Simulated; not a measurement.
**Energy of HfO$_{2}$ along a strain of the cell**

System: HfO$_{2}$ (I4/mmm, 3 atoms in the cell).
Method: DFT PBEsol, scalar-relativistic, plane waves, PAW, no spin polarisation.

The 5 runs differ only in the geometry, by a strain of the cell at fixed fractional positions. Against run 3, the strain is εxx = η and εyy = η. The structure derives from an entry of the Crystallography Open Database.

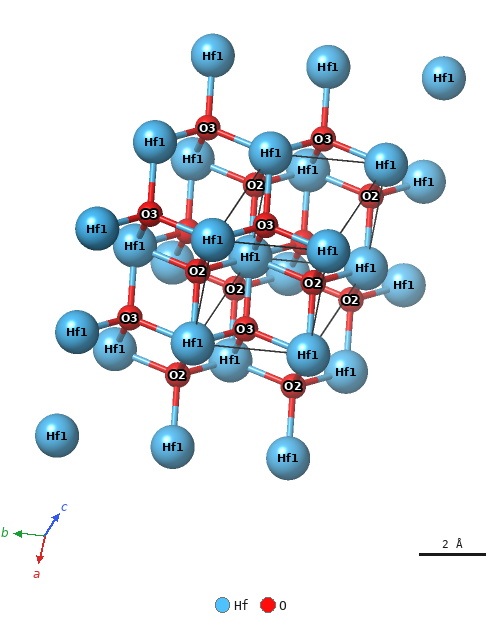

Figure 1. The structure of run 3 (ball-and-stick view of the reduced cell, repeated 2 × 2 × 2, seen at an oblique angle; atoms are numbered from 1 in the order of the input).

**Input of run 3**
```yaml
crystal:
  lattice:
    - [0.0, 2.5575, 2.6214375]
    - [2.5575, 0.0, 2.6214375]
    - [2.5575, 2.5575, 0.0]
  atoms:
    - { symbol: Hf, position: [0.0, 0.0, 0.0] }
    - { symbol: O, position: [0.25, 0.25, 0.25] }
    - { symbol: O, position: [0.75, 0.75, 0.75] }
basis:
  ecutwfc: 420
kpoints:
  mp_grid: { grid: [8, 8, 8] }
hamiltonian:
  xc: pbesol
scf:
  occupations: { method: gaussian, width: 0.05 }
output:
  forces: true
  stress: true
  eigenvalues: true
```

Run 2 differs from it as follows:
```diff
-    - [0.0, 2.5575, 2.6214375]
-    - [2.5575, 0.0, 2.6214375]
-    - [2.5575, 2.5575, 0.0]
+    - [0.0, 2.4935625, 2.6214375]
+    - [2.4935625, 0.0, 2.6214375]
+    - [2.4935625, 2.4935625, 0.0]
```

**Results, with one run withheld**

| run | strain parameter η (%) | free energy per atom, from the lowest run given (meV) | pressure (GPa) | gap on the mesh (eV) |
| --- | --- | --- | --- | --- |
| 1 | −5.0000 | 29.04 | 10.42 | 2.80 |
| 2 | −2.5000 | ? | ? | ? |
| 3 | 0.0000 | 0.00 | −15.31 | 3.42 |
| 4 | 2.5000 | 65.60 | −24.05 | 3.41 |
| 5 | 5.0000 | 173.28 | −30.70 | 3.13 |

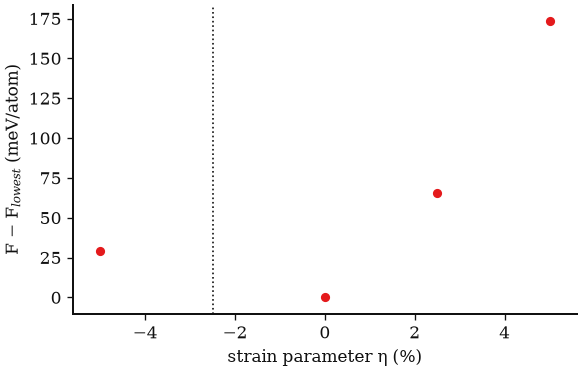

Figure 2. Free energy per atom of the runs given; the dotted line marks run 2.

Estimate the energy of run 2 from the others.

A quadratic polynomial in the coordinate, fitted to the 4 runs given, misses them by at most 2.47 meV per atom. With x = η − 0.6250, it reads F = 12.503 + 19.528 x + 3.9846 x² (meV per atom). At run 2 it gives −9.61 meV per atom, and the run itself gives −15.39. The fit has its minimum at η = −1.8254 %. The gap on the mesh lies between 2.80 eV (run 1) and 3.42 eV (run 3); run 2 has 3.17 eV. These are gaps of this functional on this mesh, which can miss the band edges; they aren't the measured gap.

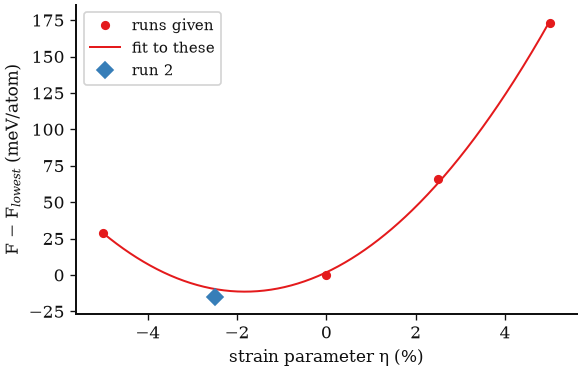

Figure 3. The fit and the withheld run.

**Output, shortened to warnings, some set-up lines, iterations and results (run 2)**
```
Basis set: ecut = 420 eV, 625 PW (Γ), exchange–correlation on 50×50×48 points (8 copies of the dense FFT grid, shifted against one another)
Symmetry: 16 space group operations
k-points: 59 of 512
Initial density: superposition of atomic densities (neutral atoms: chi_scale 0, normalization atom), corrected by the library's trained network
[...]
SCF iter   1: F=—  HF=-16725.006750 eV  |F-HF|=—  |Δ(HF+E_count)|=         —  Δρ=1.67e-2  dr2=7.25e-2  ethr=1.77e-3  ⟨swp⟩=4.6  Hψ=4982  notcnv=0
SCF iter   2: F=—  HF=-16724.996183 eV  |F-HF|=—  |Δ(HF+E_count)|=   1.06e-2  Δρ=1.04e-2  dr2=2.90e-2  ethr=1.91e-4  ⟨swp⟩=2.0  Hψ=2945  notcnv=0
SCF iter   3: F=—  HF=-16724.988379 eV  |F-HF|=—  |Δ(HF+E_count)|=   7.80e-3  Δρ=1.34e-3  dr2=2.52e-4  ethr=7.62e-5  ⟨swp⟩=2.0  Hψ=2419  notcnv=0
SCF iter   4: F=—  HF=-16724.988480 eV  |F-HF|=—  |Δ(HF+E_count)|=   1.00e-4  Δρ=5.33e-4  dr2=2.89e-5  ethr=6.62e-7  ⟨swp⟩=2.7  Hψ=2451  notcnv=0
SCF iter   5: F=—  HF=-16724.988528 eV  |F-HF|=—  |Δ(HF+E_count)|=   4.79e-5  Δρ=1.27e-4  dr2=1.63e-6  ethr=7.61e-8  ⟨swp⟩=2.7  Hψ=2568  notcnv=0
SCF iter   6: F=-16724.988530 eV  HF=-16724.988530 eV  |F-HF|=6.69e-9  |Δ(HF+E_count)|=   2.36e-6  Δρ=7.08e-6  dr2=7.58e-9  ethr=2.63e-10  ⟨swp⟩=3.6  Hψ=6093  notcnv=0
SCF 1 converged in 6 iterations: F = -16724.988530 eV  dr2 = 7.58e-9
SCF converged after 6 iterations
Free energy (F): -16724.988530 eV
Harris-Foulkes:  -16724.988530 eV  (|F-HF|=6.69e-9)
Internal energy: -16724.988530 eV  (E = F + TS)
E sigma→0 (E₀):  -16724.988530 eV
Fermi energy:    17.683307 eV
--- Per-component energies (eV) ---
  E_band       = 48.432826
  E_kinetic    = 770.309918
  E_local      = -5738.202016  (includes V_loc(G=0)·N_el)
  E_nonlocal   = -1141.069873
  E_hartree    = 2628.986841
  E_xc         = -443.287461
  E_vxc        = -452.947961  (∫ρ·V_xc dr)
  E_paw        = -7110.633783  (= ΣΔE_a)
  E_vpaw       = 1352.368918  (= ΣTr[D̂ρ^β])
  E_aug_tail   = 0.004915  (compensation charges beyond the density's cutoff)
  E_ewald      = -5692.418738
  E_core_change = 1.321667  (= ΣΔE_core)
  E_smearing   = -0.000000  (= −TS)
  E_closure    = -0.000000  (closes the sum)
  Σ components = -16724.988530   (vs F -16724.988530, Δ=0.00e0)
--- Forces (eV/Å), atoms counted from 1 ---
  atom   1  Hf    -0.00000000     0.00000000    -0.00000000
  atom   2  O      0.00000000     0.00000000     0.00000000
  atom   3  O      0.00000000     0.00000000     0.00000000
  max |Σ_I F_I| component: 2.37e-30 eV/Å
--- Stress (GPa, compression-positive) ---
        3.673347       0.000000       0.000000
        0.000000       3.673347       0.000000
        0.000000       0.000000     -19.443863
  P = ⅓ Tr σ = -4.0324 GPa (-40.324 kbar)
```

Notes: Spin–orbit coupling is left out, which matters for Hf.

Cost: 5 timed runs behind this (PBEsol single point; inputs of 3 atoms) needed 1.7 to 3.5 s of wall time each (median 2.5 s), on one thread (processor not recorded). The program was a development build.
